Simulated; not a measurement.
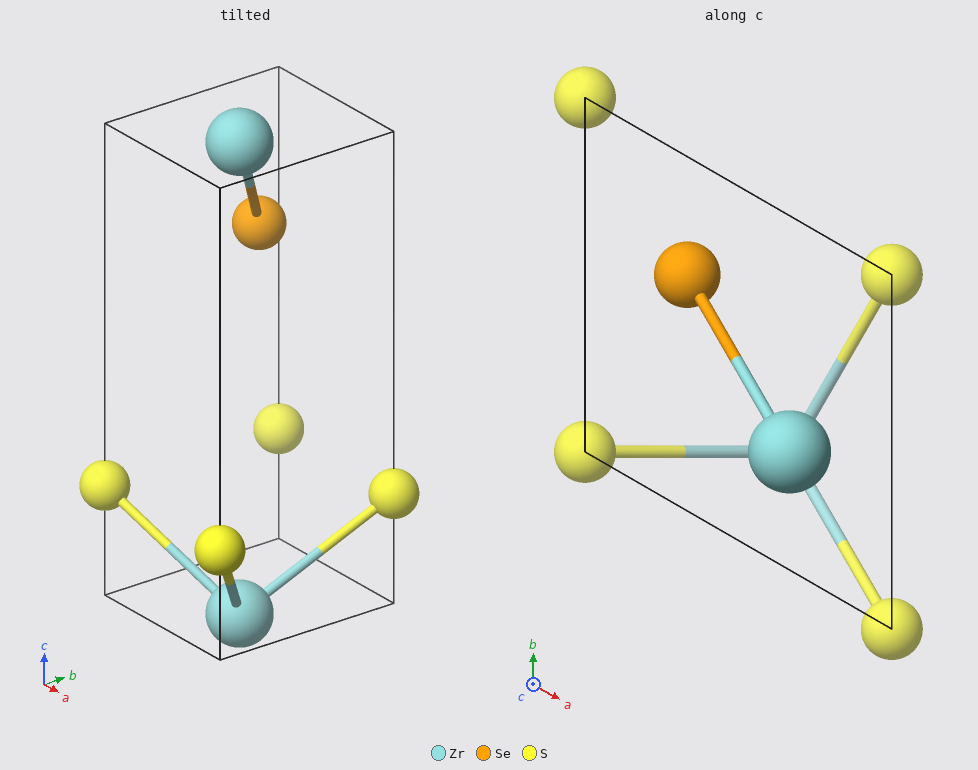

The image is a ball-and-stick drawing of a crystal, viewed slightly off an axis and along the c axis. The conventional unit cell is drawn as a box. Cell: a = 3.75 Å, b = 3.75 Å, c = 6.27 Å, α = 90.00°, β = 90.00°, γ = 120.00°.

The starting point was a structure listed in the Materials Project. Earlier steps of the study may have refined or changed the cell and positions. It was run through an electronic-structure code as a DFT input.

**What can be read from this drawing?**

Formula: ZrSeS. Its lattice is primitive hexagonal, its space group P3m1 (No. 156). Counting shared atoms by their share gives 1 Zr, 1 Se, 1 S, or 3 atoms. Around each Zr lie three Se and three S in an octahedral arrangement (about 2.7 Å to Se, 2.6 Å to S). Each Se has three Zr in a trigonal pyramidal arrangement at about 2.7 Å. The S atoms are each bonded to three Zr in a trigonal pyramidal arrangement at about 2.6 Å. Some metal-metal contacts may not be counted. The contacts within bonding distance build ZrSeS layers parallel to (001).

Run with DFT r2SCAN, scalar-relativistic, plane waves, PAW and these settings: plane-wave cutoff 500 eV, a 9×9×6 sampling of the Brillouin zone, Gaussian smearing of 0.02 eV, no spin polarisation.

**What does the calculation say: metal or gapped?**

A semiconductor at this level, with a gap of 1.01 eV, indirect.

**How charged are the atoms, by the Bader scheme?**

Zr +2.12 e; Se -1.00 e; S -1.12 e.

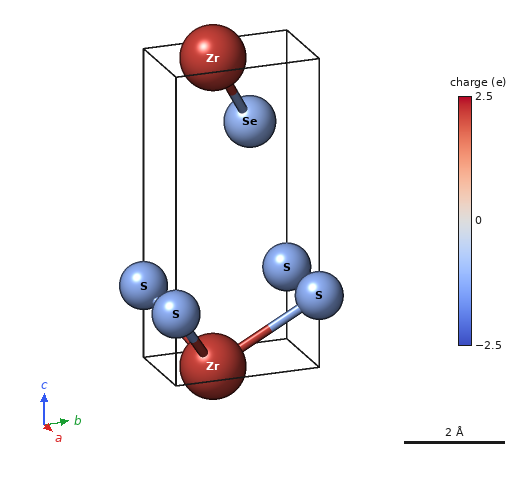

The atoms coloured by those charges. The run's cell of 3 atoms is drawn.

**Has the structure come to rest?**

Yes. All forces vanish to within 0.01 eV/Å. The pressure is 0.0 GPa, close to zero.

Time and hardware: the r2SCAN single point behind this (3 atoms in its input) needed 1.8 min on one thread (processor not recorded). The program was a development build.
